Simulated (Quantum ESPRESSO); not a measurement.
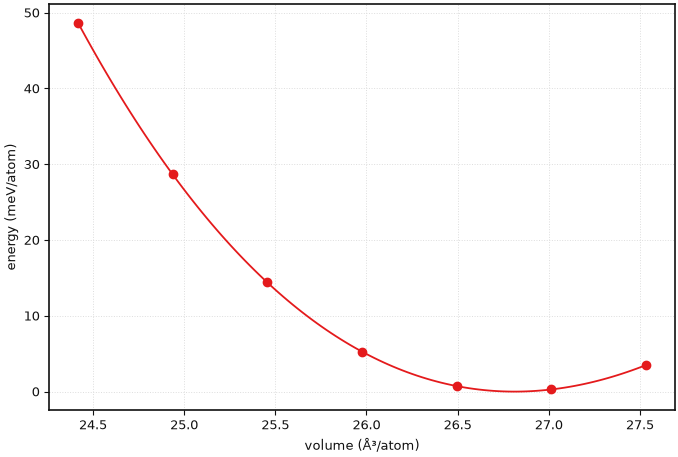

The plot gives the computed energy against volume for SnSeS, space group P3m1 (No. 156).

Cell as given: a = 3.760 Å, b = 3.760 Å, c = 6.364 Å, α = 90.00°, β = 90.00°, γ = 120.00°; 3 atoms.

Calculation (Quantum ESPRESSO 7.5): plane-wave DFT, no spin polarisation; energies at scaled volumes of the given cell, shape and fractions fixed, counted from the fit's minimum, third-order Birch-Murnaghan fit. Level: PBE.

```tsv
setting	value
k mesh	8×8×4
occupations	Fermi–Dirac
smearing width	0.05 eV
potentials	SSSP 1.3 efficiency PBE
wave cutoff	816.3 eV
density cutoff	6531 eV
```

The numbers behind the figure:

```tsv
volume (Å³/atom)	energy (meV/atom)
24.42	48.68
24.94	28.66
25.46	14.40
25.98	5.27
26.50	0.73
27.01	0.29
27.53	3.51
```

Limits of the calculation: the atomic fractions, and in a volume scan the shape, are frozen while scaling, which makes layered, chain and framework solids too stiff.

Timing: the PBE equation of state behind this (3 atoms in its input) took 7.4 min (wall time) on one thread of Arm Neoverse V2. The command was `OMP_NUM_THREADS=1 pw.x -in pw.in > pw.out`. The host was shared, so the time is rough.
